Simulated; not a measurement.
**Run report: PtTe2, geometry relaxation**

PtTe2 (P-3m1, 3 atoms in the cell), computed with DFT PBE+D3(BJ), scalar-relativistic, plane waves, PAW, no spin polarisation.

The structure derives from an entry of the Crystallography Open Database. It belongs to a series of runs on one base structure; here: film's bulk on the substrate's plane, third vector and atoms relaxed. Figures and captions count atoms from 1; the log counts them from 0 in places.

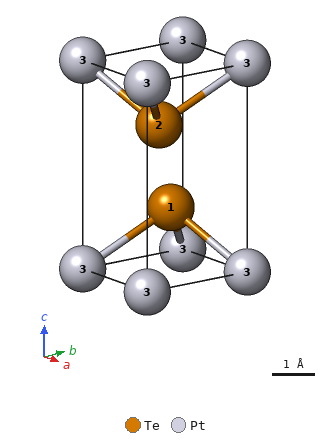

**Figure 1.** The input geometry (ball-and-stick view of the cell of the calculation, seen slightly off an axis; atoms are numbered from 1 in the order of the input). An atom can appear more than once, as a periodic image. Near neighbours in the periodic cell (some may lie outside the picture): Te has 3 Pt at 2.70 Å; Pt has 6 Te at 2.70 Å.

## Results in brief

- outcome: converged
- space group (tolerance 0.01 Å): P-3m1 (164)
- electrons treated: 50
- free energy: −26485.7399 eV
- Fermi energy: 14.055 eV
- gap on the k-point mesh: none (metallic)
- pressure: 0.63 GPa
- final volume: 72.22 Å³
- largest force (length of the vector) at the end: 0.003 eV/Å
- final cell: a = 4.030 Å, b = 4.030 Å, c = 5.134 Å, α = 90.00°, β = 90.00°, γ = 120.00°
- hardware: 4 threads of AMD EPYC (Zen 5), 32 GiB of memory available, shared host
- wall time: 3 s (CPU time 11 s)
- peak memory: 0.55 GiB

Spin–orbit coupling is left out, which matters for Pt.

## The input
```yaml
crystal:
  lattice:
    - [4.0300734025, 0.0, 0.0]
    - [-2.0150367013, 3.4901459457, 0.0]
    - [0.0, 0.0, 5.1262545962]
  atoms:
    - { symbol: Te, position: [0.3333333333, 0.6666666667, 0.2670611201] }
    - { symbol: Te, position: [0.6666666667, 0.3333333333, 0.7329388799] }
    - { symbol: Pt, position: [0.0, 0.0, 0.0] }
basis:
  ecutwfc: 420
kpoints:
  mp_grid: { grid: [9, 9, 7] }
hamiltonian:
  xc: pbe
  dispersion: d3bj
scf:
  occupations: { method: gaussian, width: 0.1 }
output:
  forces: true
  stress: true
  eigenvalues: true
  write_density: true
  write_potential: true
  elf: true
  volumetric_format: npy
relax:
  adjacent_minimum: "off"
  f_tol: 0.01
  max_steps: 50
  cell: { fix: [a, b, gamma], stress_tol: 0.1 }
```

Command:
```bash
dft run input.yaml --threads 4 --pin off --max-ram 10240MiB --backend cpu --events-out ev --progress --plain --runs-dir out
```

## What the program printed
```
Engine: dft, x86_64-unknown-linux-gnu
Pseudopotentials: kind: paw
Pseudopotential: Te, paw, valence charge 16, recommended cutoff 420 eV (normal), Te.paw
Pseudopotential: Pt, paw, valence charge 18, recommended cutoff 420 eV (normal), Pt.paw
Functional definition: PBE
  parameter kappa = 0.804
  parameter beta = 0.06672455060314922
  exchange = pbe_x(kappa = kappa, mu = beta*pi^2/3)
  correlation = pbe_c(beta = beta)
Crystal: 3 atoms, lattice volume = 72.104 Å³
Basis set: ecut = 420 eV, 1409 PW (Γ), exchange–correlation on 54×54×72 points (8 copies of the dense FFT grid, shifted against one another)
Bands: 30, of which v1, the nominal top of the filled ones, is band 25 counted from 1 (24 counted from 0)
Symmetry: 12 space group operations
Space group: P-3m1 (ITA 164), of the structure as read, at distance tolerance 4.2e-5 Å
k-points: 69 of 567
Non-local potential: Te, projectors of the file, l = 0: 2, l = 1: 2, l = 2: 2, l = 3: 2
Non-local potential: Pt, projectors of the file, l = 0: 3, l = 1: 2, l = 2: 2, l = 3: 1
PAW form: soft (Blöchl's): semilocal exchange-correlation on the pseudo side does not see the compensation charge
PAW one-centre angular grid: Te, 590 points (default); XC on 64 Gauss nodes
PAW one-centre angular grid: Pt, 590 points (default); XC on 64 Gauss nodes
Initial density: superposition of atomic densities (neutral atoms: chi_scale 0, normalization atom), corrected by the library's trained network
Initial wavefunctions: pseudopotential atomic-orbital guess
Functional: x = pbe(κ = 0.804, μ = 0.2195149727645171), c = pbe(β = 0.06672455060314922)
SCF iter   1: F=—  HF=-26485.740518 eV  |F-HF|=—  |Δ(HF+E_count)|=         —  Δρ=3.07e-3  dr2=6.89e-3  ethr=1.77e-3  ⟨swp⟩=6.1  Hψ=8806  notcnv=0
preconditioner: auto → LDOS  [metal: Δε(μ)=0.008 eV  Ē_g=9.002 eV  σ=0.100 eV  W_gap=0.05  n_scr=22 (ndim 8)  ℏωp=20.5 eV  f_vac=0.010  D(μ)=1.26/eV (n_scr^D=2)  β→1.0]
SCF iter   2: F=—  HF=-26485.741099 eV  |F-HF|=—  |Δ(HF+E_count)|=   5.81e-4  Δρ=1.88e-3  dr2=4.07e-3  ethr=1.38e-5  ⟨swp⟩=2.0  Hψ=4313  notcnv=0  defer=1
preconditioner: auto → Kerker (q_TF=auto, 2.567 Å⁻¹)  [metal: Δε(μ)=0.017 eV  Ē_g=9.008 eV  σ=0.100 eV  W_gap=0.10  n_scr=22 (ndim 8)  ℏωp=20.5 eV  f_vac=0.008  D(μ)=1.25/eV (n_scr^D=2)  β→0.5]
SCF iter   3: F=—  HF=-26485.739731 eV  |F-HF|=—  |Δ(HF+E_count)|=   1.37e-3  Δρ=4.85e-4  dr2=9.39e-5  ethr=8.14e-6  ⟨swp⟩=2.0  Hψ=3477  notcnv=0  defer=1
SCF iter   4: F=—  HF=-26485.739811 eV  |F-HF|=—  |Δ(HF+E_count)|=   7.97e-5  Δρ=1.40e-4  dr2=1.12e-5  ethr=1.88e-7  ⟨swp⟩=2.5  Hψ=3304  notcnv=0  defer=1
SCF iter   5: F=—  HF=-26485.739823 eV  |F-HF|=—  |Δ(HF+E_count)|=   1.21e-5  Δρ=3.21e-5  dr2=1.07e-6  ethr=2.24e-8  ⟨swp⟩=2.0  Hψ=2787  notcnv=0  defer=1
SCF iter   6: F=—  HF=-26485.739823 eV  |F-HF|=—  |Δ(HF+E_count)|=   5.66e-7  Δρ=9.90e-6  dr2=1.13e-7  ethr=2.13e-9  ⟨swp⟩=2.0  Hψ=2753  notcnv=0  defer=1
SCF iter   7: F=-26485.739823 eV  HF=-26485.739823 eV  |F-HF|=7.08e-9  |Δ(HF+E_count)|=   3.57e-8  Δρ=4.33e-6  dr2=2.05e-8  ethr=2.00e-10  ⟨swp⟩=11.7  Hψ=14485  notcnv=0
SCF 1 converged in 7 iterations: F = -26485.739823 eV  dr2 = 2.05e-8
  greatest PAW one-centre occupation: 1.000 electrons in one spin orbital (limit 2), on the Pt atom at site 2 (counted from 0), in its partial waves of l = 0
relax step   1: F+E_penalty+E_count = -26485.73982343 eV  Δ(F+E_penalty+E_count) = +0.000e0 eV  max|allowed force component| = 1.212e-2 eV/Å  Δτ_max = 0.0000 Å  P = +0.755 GPa  Ω = 72.104 Å³  fix = [a, b, gamma]  reactions: a +1.030, b +1.030 GPa  (7 SCF iters, dr2 threshold 1.00e-7 eV, accepted)
Crystal: 3 atoms, lattice volume = 72.338 Å³
Initial density: handed on by an earlier stage of this run
Initial wavefunctions: those handed on with the density
iter 1 solved again at ethr=1.27e-7 eV; its pass at ethr=3.10e-3 eV (dr2=6.37e-5 eV) is discarded
SCF iter   1: F=—  HF=-26485.739739 eV  |F-HF|=—  |Δ(HF+E_count)|=         —  Δρ=2.75e-4  dr2=7.18e-5  ethr=1.27e-7  ⟨swp⟩=3.0  Hψ=10682  notcnv=0
preconditioner: auto → Kerker (q_TF=auto, 2.565 Å⁻¹)  [metal: Δε(μ)=0.020 eV  Ē_g=8.987 eV  σ=0.100 eV  W_gap=0.11  n_scr=22 (ndim 8)  ℏωp=20.5 eV  f_vac=0.008  D(μ)=1.25/eV (n_scr^D=2)]
SCF iter   2: F=—  HF=-26485.739749 eV  |F-HF|=—  |Δ(HF+E_count)|=   9.17e-6  Δρ=1.30e-4  dr2=8.39e-6  ethr=1.27e-7  ⟨swp⟩=2.0  Hψ=2334  notcnv=0
SCF iter   3: F=—  HF=-26485.739749 eV  |F-HF|=—  |Δ(HF+E_count)|=   3.99e-7  Δρ=6.26e-5  dr2=3.16e-6  ethr=1.68e-8  ⟨swp⟩=1.0  Hψ=2070  notcnv=0
SCF iter   4: F=—  HF=-26485.739749 eV  |F-HF|=—  |Δ(HF+E_count)|=   1.27e-7  Δρ=1.29e-5  dr2=2.89e-7  ethr=6.33e-9  ⟨swp⟩=2.0  Hψ=2604  notcnv=0
SCF iter   5: F=-26485.739749 eV  HF=-26485.739749 eV  |F-HF|=1.94e-9  |Δ(HF+E_count)|=   1.22e-8  Δρ=3.90e-6  dr2=1.98e-8  ethr=2.10e-10  ⟨swp⟩=10.1  Hψ=14266  notcnv=0
SCF 2 converged in 5 iterations: F = -26485.739749 eV  dr2 = 1.98e-8
relax step   2: F+E_penalty+E_count = -26485.73974891 eV  Δ(F+E_penalty+E_count) = +7.452e-5 eV  max|allowed force component| = 2.792e-2 eV/Å  Δτ_max = 0.0010 Å  P = +0.427 GPa  Ω = 72.338 Å³  energy of the carried Pulay correction = -6.372e-5 eV  fix = [a, b, gamma]  (5 SCF iters, dr2 threshold 1.05e-7 eV, rejected (line search))
Crystal: 3 atoms, lattice volume = 72.219 Å³
iter 1 solved again at ethr=4.84e-8 eV; its pass at ethr=3.10e-3 eV (dr2=2.42e-5 eV) is discarded
SCF iter   1: F=—  HF=-26485.739858 eV  |F-HF|=—  |Δ(HF+E_count)|=         —  Δρ=1.79e-4  dr2=2.77e-5  ethr=4.84e-8  ⟨swp⟩=3.0  Hψ=10554  notcnv=0
preconditioner: auto → Kerker (q_TF=auto, 2.566 Å⁻¹)  [metal: Δε(μ)=0.018 eV  Ē_g=8.997 eV  σ=0.100 eV  W_gap=0.10  n_scr=22 (ndim 8)  ℏωp=20.5 eV  f_vac=0.008  D(μ)=1.25/eV (n_scr^D=2)]
SCF iter   2: F=—  HF=-26485.739879 eV  |F-HF|=—  |Δ(HF+E_count)|=   2.10e-5  Δρ=8.45e-5  dr2=3.23e-6  ethr=4.84e-8  ⟨swp⟩=2.0  Hψ=2377  notcnv=0
SCF iter   3: F=—  HF=-26485.739874 eV  |F-HF|=—  |Δ(HF+E_count)|=   4.75e-6  Δρ=4.02e-5  dr2=1.16e-6  ethr=6.47e-9  ⟨swp⟩=1.1  Hψ=2079  notcnv=0
SCF iter   4: F=—  HF=-26485.739874 eV  |F-HF|=—  |Δ(HF+E_count)|=   4.89e-8  Δρ=7.86e-6  dr2=9.86e-8  ethr=2.33e-9  ⟨swp⟩=2.0  Hψ=2612  notcnv=0
SCF iter   5: F=—  HF=-26485.739874 eV  |F-HF|=—  |Δ(HF+E_count)|=  5.31e-10  Δρ=2.66e-6  dr2=8.85e-9  ethr=1.97e-10  ⟨swp⟩=2.0  Hψ=2694  notcnv=0
SCF iter   6: F=—  HF=-26485.739874 eV  |F-HF|=—  |Δ(HF+E_count)|=   1.01e-9  Δρ=1.08e-6  dr2=1.24e-9  ethr=1.77e-11  ⟨swp⟩=2.0  Hψ=3481  notcnv=0
SCF iter   7: F=—  HF=-26485.739874 eV  |F-HF|=—  |Δ(HF+E_count)|=  3.06e-10  Δρ=3.86e-7  dr2=1.37e-10  ethr=2.49e-12  ⟨swp⟩=3.0  Hψ=3652  notcnv=0
SCF iter   8: F=-26485.739874 eV  HF=-26485.739874 eV  |F-HF|=1.46e-11  |Δ(HF+E_count)|=  7.28e-11  Δρ=1.59e-7  dr2=2.95e-11  ethr=1.00e-12  ⟨swp⟩=6.6  Hψ=10182  notcnv=0
SCF 3 converged in 8 iterations: F = -26485.739874 eV  dr2 = 2.95e-11
relax step   3: F+E_penalty+E_count = -26485.73987430 eV  Δ(F+E_penalty+E_count) = -5.087e-5 eV  max|allowed force component| = 3.016e-3 eV/Å  Δτ_max = 0.0004 Å  P = +0.629 GPa  Ω = 72.219 Å³  energy of the carried Pulay correction = -3.131e-5 eV  fix = [a, b, gamma]  reactions: a +0.922, b +0.922 GPa  (8 SCF iters, accepted)
Initial wavefunctions: pseudopotential atomic-orbital guess (no wavefunctions were taken with the density)
iter 1 solved again at ethr=9.00e-8 eV; its pass at ethr=3.10e-3 eV (dr2=4.50e-5 eV) is discarded
SCF iter   1: F=—  HF=-26485.739893 eV  |F-HF|=—  |Δ(HF+E_count)|=         —  Δρ=3.71e-6  dr2=1.95e-9  ethr=9.00e-8  ⟨swp⟩=3.9  Hψ=14149  notcnv=0
eigensolver tolerance schedule: the retry pair's looser diagonalisation over-reported the residual by 23124.08 of it (diagonalisation noise at 2.04 of the residual, at the tolerance the schedule requests for it); recorded, not acted on — ethr = c·dr2/N_el stays at c = 1.0e-1
preconditioner: auto → Kerker (q_TF=auto, 2.566 Å⁻¹)  [metal: Δε(μ)=0.019 eV  Ē_g=8.998 eV  σ=0.100 eV  W_gap=0.10  n_scr=22 (ndim 8)  ℏωp=20.5 eV  f_vac=0.008  D(μ)=1.25/eV (n_scr^D=2)]
SCF iter   2: F=—  HF=-26485.739911 eV  |F-HF|=—  |Δ(HF+E_count)|=   1.86e-5  Δρ=1.93e-6  dr2=5.08e-10  ethr=3.89e-12  ⟨swp⟩=3.3  Hψ=5480  notcnv=0
SCF iter   3: F=-26485.739911 eV  HF=-26485.739911 eV  |F-HF|=1.46e-11  |Δ(HF+E_count)|=  5.09e-10  Δρ=5.51e-7  dr2=1.08e-10  ethr=1.00e-12  ⟨swp⟩=6.4  Hψ=12478  notcnv=0
SCF 4 converged in 3 iterations: F = -26485.739911 eV  dr2 = 1.08e-10
relax step   4: F+E_penalty+E_count = -26485.73991114 eV  Δ(F+E_penalty+E_count) = -3.684e-5 eV  max|allowed force component| = 3.021e-3 eV/Å  Δτ_max = 0.0000 Å  P = +0.629 GPa  Ω = 72.219 Å³  fix = [a, b, gamma]  reactions: a +0.922, b +0.922 GPa  stress off target by 4.24e-2 GPa on what of the cell is left free  SCF on the basis re-selected at this cell (its energy is not comparable with the rows above)  (3 SCF iters)
```

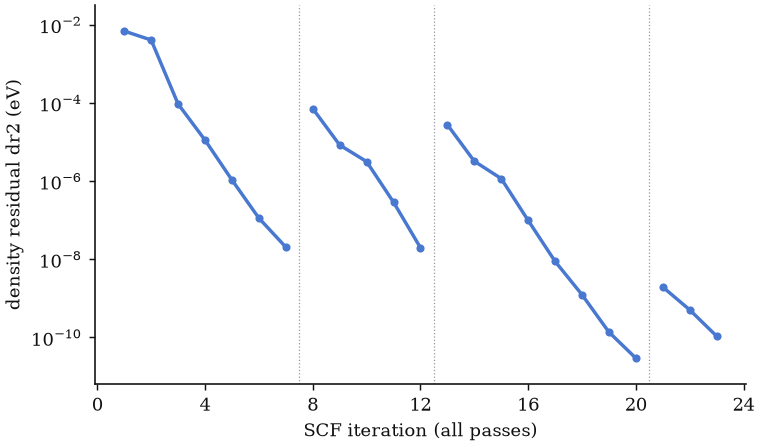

**Figure 2.** Convergence of the self-consistent field: density residual dr2 against the SCF iteration. The dotted lines part the SCF passes of the relaxation: geometry steps, rejected trials and re-solves on a re-selected basis. The passes take 7, 5, 8 and 3 iterations.

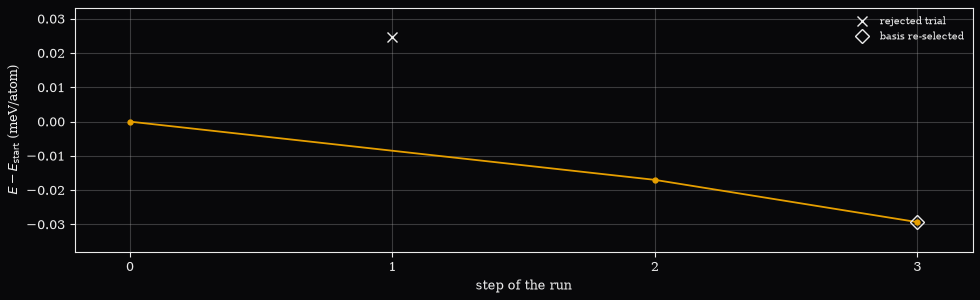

**Figure 3.** Progress of the relaxation, step by step (the first geometry is step 0 here and step 1 in the log). After 2 geometry steps the energy has fallen by next to nothing (0.0 meV per atom). The largest force component goes from 0.012 to 0.003 eV/Å. The pressure goes from 0.75 to 0.63 GPa. The line search rejected the trial step at point 1 (counted from 0) and went back. No atom moves by more than 0.005 Å relative to the cell. The volume changes by +0.2 %, with a = b stay at 4.030 Å, c 5.126 → 5.134 Å (+0.2 %). The space group stays P-3m1 (No. 164). A last SCF at the same geometry on a re-selected plane-wave basis shifts the energy by next to nothing (0.0 meV per atom).

```
basis re-selected at this cell: Δ(F+E_penalty+E_count) = -3.684e-5 eV, ΔP = -0.000 GPa vs the last step (what re-selecting the basis moved, of the pressure what is left beyond the Pulay correction that the steps carried, after the strain that the cell walked since its last selection, with what the two solves' SCF thresholds leave and, on support functions, any second-order correction that the steps lacked; it is no measure of the basis error at this ecutwfc). This SCF's stress stands 4.24e-2 GPa from its target on what of the cell is left free (relax.cell.stress_tol is 1.00e-1 GPa) and its largest allowed force component is 3.02e-3 eV/Å (relax.f_tol is 1.00e-2 eV/Å): within both
SCF converged after 3 iterations
Free energy (F): -26485.739911 eV
Harris-Foulkes:  -26485.739911 eV  (|F-HF|=1.46e-11)
Internal energy: -26485.733639 eV  (E = F + TS)
E sigma→0 (E₀):  -26485.736775 eV
Entropy (-TS):   -0.006272 eV (-2.091 meV/atom)
Fermi energy:    14.055255 eV
--- Per-component energies (eV) ---
  E_band       = -683.410281
  E_kinetic    = 1001.988613
  E_local      = -4346.378179  (includes V_loc(G=0)·N_el)
  E_nonlocal   = -421.344678
  E_hartree    = 2322.736407
  E_xc         = -512.141455
  E_vxc        = -513.584077  (∫ρ·V_xc dr)
  E_paw        = -18779.340815  (= ΣΔE_a)
  E_vpaw       = -1049.564886  (= ΣTr[D̂ρ^β])
  E_aug_tail   = -0.000143  (compensation charges beyond the density's cutoff)
  E_ewald      = -5749.549908
  E_disp       = -1.703482  (pairwise vdW)
  E_smearing   = -0.006272  (= −TS)
  E_closure    = 0.000000  (closes the sum)
  Σ components = -26485.739911   (vs F -26485.739911, Δ=0.00e0)
--- Forces (eV/Å), atoms counted from 1 ---
  atom   1  Te     0.00000000    -0.00000000     0.00302072
  atom   2  Te    -0.00000000     0.00000000    -0.00302072
  atom   3  Pt     0.00000000    -0.00000000     0.00000000
  max |Σ_I F_I| component: 5.78e-19 eV/Å
--- Stress (GPa, compression-positive) ---
        0.921557       0.000000       0.000000
        0.000000       0.921557      -0.000000
        0.000000       0.000000       0.042431
  P = ⅓ Tr σ = 0.6285 GPa (6.285 kbar)
--- Band table (eV; the first three rows and the last of 69) ---
  k-point 0: bands = ["-85.0108", "-39.2684", "-39.2684", "-39.1996", "-23.5161", "-23.5161", "-23.5026", "-23.4960", "-23.4945", "-23.4945", "-23.4932", "-23.4932", "-23.4853", "-23.4853", "-0.0361", "3.5352", "7.2602", "8.4192", "8.4192", "10.3517", "10.3517", "11.3724", "13.6250", "13.6250", "14.8991", "14.8991", "15.6734", "16.7491", "18.3820", "20.0938"]
  k-point 1: bands = ["-85.0108", "-39.2684", "-39.2684", "-39.1996", "-23.5153", "-23.5153", "-23.5025", "-23.4964", "-23.4964", "-23.4960", "-23.4917", "-23.4917", "-23.4857", "-23.4857", "0.0680", "3.1645", "7.7117", "8.4403", "8.4403", "10.3428", "10.3428", "11.3988", "13.3997", "13.3997", "15.1037", "15.2013", "15.2013", "16.9060", "18.8161", "19.9680"]
  k-point 2: bands = ["-85.0108", "-39.2684", "-39.2684", "-39.1996", "-23.5131", "-23.5131", "-23.5024", "-23.4990", "-23.4990", "-23.4961", "-23.4905", "-23.4905", "-23.4866", "-23.4866", "0.3748", "2.4011", "8.4890", "8.4890", "8.6651", "10.3249", "10.3249", "11.4875", "13.0387", "13.0387", "13.9722", "15.7819", "15.7819", "17.4377", "19.5066", "19.6151"]
  k-point 68: bands = ["-85.0108", "-39.2707", "-39.2707", "-39.1993", "-23.5096", "-23.5073", "-23.5073", "-23.4944", "-23.4928", "-23.4928", "-23.4919", "-23.4907", "-23.4903", "-23.4903", "2.3489", "2.3489", "7.9831", "7.9831", "8.1816", "9.8578", "10.0839", "10.0839", "10.6285", "11.4110", "11.4110", "16.5608", "16.5608", "19.7971", "21.0449", "21.0449"]
--- Relaxed structure (3 steps of the walk, 2 accepted, 1 SCFs on fresh bases) ---
  F+E_penalty+E_count = -26485.73991114 eV   max|allowed force component| = 3.021e-3 eV/Å   (the final SCF, on the basis selected at the relaxed cell)
  cell:  # Å, volume = 72.2186 Å³
    - [4.030073402510976, 2.8867390872803477e-11, -8.7024456087423e-34]
    - [-2.015036701280488, 3.4901459456760606, -4.26196459233083e-34]
    - [-1.1069513466388786e-33, -1.2650872533015756e-33, 5.134430206320171]
  atoms:
    - { symbol: Te, position: [0.3333333333333333, 0.6666666666666666, 0.26697352919808676] }
    - { symbol: Te, position: [0.6666666666666666, 0.33333333333333326, 0.7330264708019132] }
    - { symbol: Pt, position: [3.318677395379624e-37, -2.7449155148325375e-48, 0.0] }
```

## Trajectory as extended XYZ (Å, eV, eV/Å), 4 frames, from step=1 to step=4
```
3
Lattice="4.0301 0.0000 0.0000 -2.0150 3.4901 0.0000 0.0000 0.0000 5.1263" Properties=species:S:1:pos:R:3:forces:R:3 step=1 energy=-26485.73982 pressure_GPa=0.75
Te    0.0000    2.3268    1.3690    0.0000   0.0000   0.0121
Te    2.0150    1.1634    3.7572    0.0000   0.0000  -0.0121
Pt    0.0000    0.0000    0.0000    0.0000   0.0000   0.0000
3
Lattice="4.0301 0.0000 0.0000 -2.0150 3.4901 0.0000 0.0000 0.0000 5.1429" Properties=species:S:1:pos:R:3:forces:R:3 step=2 energy=-26485.73975 pressure_GPa=0.43 accepted=F
Te    0.0000    2.3268    1.3744    0.0000   0.0000  -0.0279
Te    2.0150    1.1634    3.7685    0.0000   0.0000   0.0279
Pt    0.0000    0.0000    0.0000    0.0000   0.0000   0.0000
3
Lattice="4.0301 0.0000 0.0000 -2.0150 3.4901 0.0000 0.0000 0.0000 5.1344" Properties=species:S:1:pos:R:3:forces:R:3 step=3 energy=-26485.73987 pressure_GPa=0.63
Te    0.0000    2.3268    1.3708    0.0000   0.0000   0.0030
Te    2.0150    1.1634    3.7637    0.0000   0.0000  -0.0030
Pt    0.0000    0.0000    0.0000    0.0000   0.0000   0.0000
3
Lattice="4.0301 0.0000 0.0000 -2.0150 3.4901 0.0000 0.0000 0.0000 5.1344" Properties=species:S:1:pos:R:3:forces:R:3 step=4 energy=-26485.73991 pressure_GPa=0.63
Te    0.0000    2.3268    1.3708    0.0000   0.0000   0.0030
Te    2.0150    1.1634    3.7637    0.0000   0.0000  -0.0030
Pt    0.0000    0.0000    0.0000    0.0000   0.0000   0.0000
```

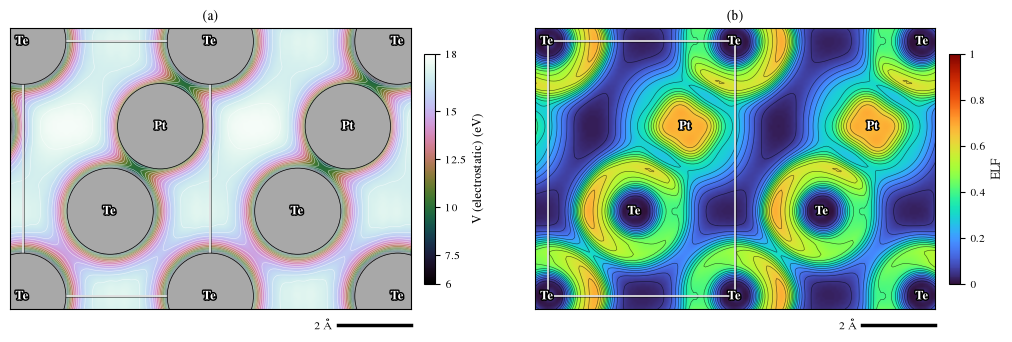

**Figure 4.** (a) electrostatic potential energy of an electron; (b) electron localisation function on the (110) plane of the conventional cell. Grey discs, where drawn, cover atomic cores. Atoms in the plane: Te and Pt. Te–Pt (2.70 Å): the ELF is about 0.50 at the midpoint. The strong features right at Pt lie inside the PAW spheres (semicore, d or f shells) and say nothing about bonding. Outside the cores the potential energy rises away from the atoms and is highest about 2.6 Å from the nearest atoms; outside the discs it spans about 11 eV, and its zero is arbitrary. The fields are those of the smooth PAW valence density.

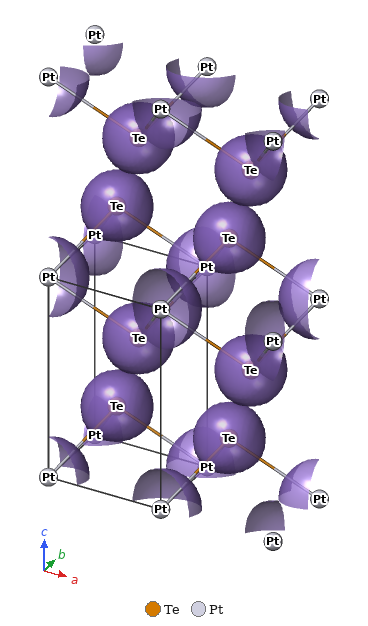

**Figure 5.** Isosurface of the valence electron density at 0.8 e/Å³ (purple), seen slightly off an axis. Sticks mark near contacts. The outline is the cell set on symmetry axes. At this value the density breaks into separate islands; it holds about 70 % of the electrons treated as valence (semicore included). It is pinched off along the Te–Pt (2.70 Å) contacts. On the grid the lowest density along these lines, outside the cores, is 0.48 e/Å³ (Te–Pt, 2.70 Å).
